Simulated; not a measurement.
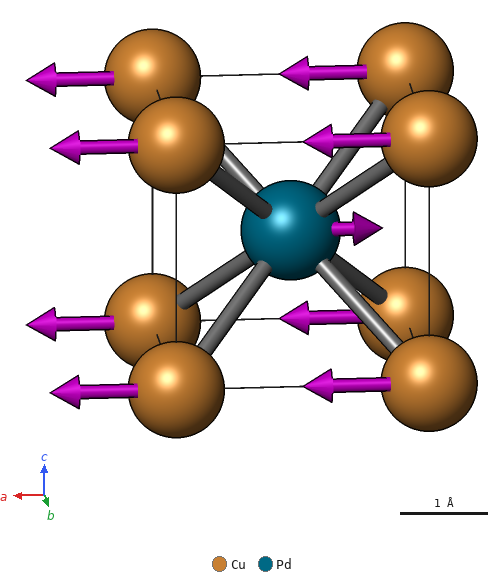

The lowest optical mode of solid CuPd, space group Pm-3m (No. 221), at the zone centre. Displacements are drawn as purple arrows; their common scale and sign are arbitrary. The picture is a ball-and-stick view of the cell of the calculation, seen from a free direction.

All numbers below come from DFT LDA, scalar-relativistic, plane waves, PAW.

The input:
```yaml
crystal:
  lattice:
    - [2.9304415474, 0.0, 0.0]
    - [0.0, 2.9304415474, 0.0]
    - [0.0, 0.0, 2.9304415474]
  atoms:
    - { symbol: Cu, position: [0.0, 0.0, 0.0] }
    - { symbol: Pd, position: [0.5, 0.5, 0.5] }
basis:
  ecutwfc: 420
kpoints:
  mp_grid: { grid: [14, 14, 14] }
hamiltonian:
  xc: lda
scf:
  occupations: { method: fermi_dirac, width: 0.15 }
output:
  eigenvalues: true
phonons:
  method: dfpt
  eigenvectors: true
```

Launched with:
```bash
dft run input.yaml --threads 1 --pin off --max-ram 3072MiB --backend cpu --events-out ev --progress --plain --runs-dir out
```

The frequencies depend somewhat on the k-mesh and the smearing.

Is this crystal at a minimum with respect to the drawn distortion?

Yes: this softest mode has a real frequency, and so have all others here. That speaks for this wave vector alone: the rest of the zone wasn't checked in this run. This is the T₁u mode (triply degenerate; one member of the set is drawn) at 232 cm⁻¹, the only optical level, infrared-active by symmetry. The Cu sublattice moves against the Pd sublattice, along a; the kinetic energy is shared as Cu 63 %, Pd 37 %. The crystal is a metal, so free carriers screen the infrared response.

A run of the LDA phonon calculation behind this needed 44 s of wall time on one thread of Arm Neoverse V1, with a peak memory of 0.73 GiB. The host was shared, and the program was a development build.
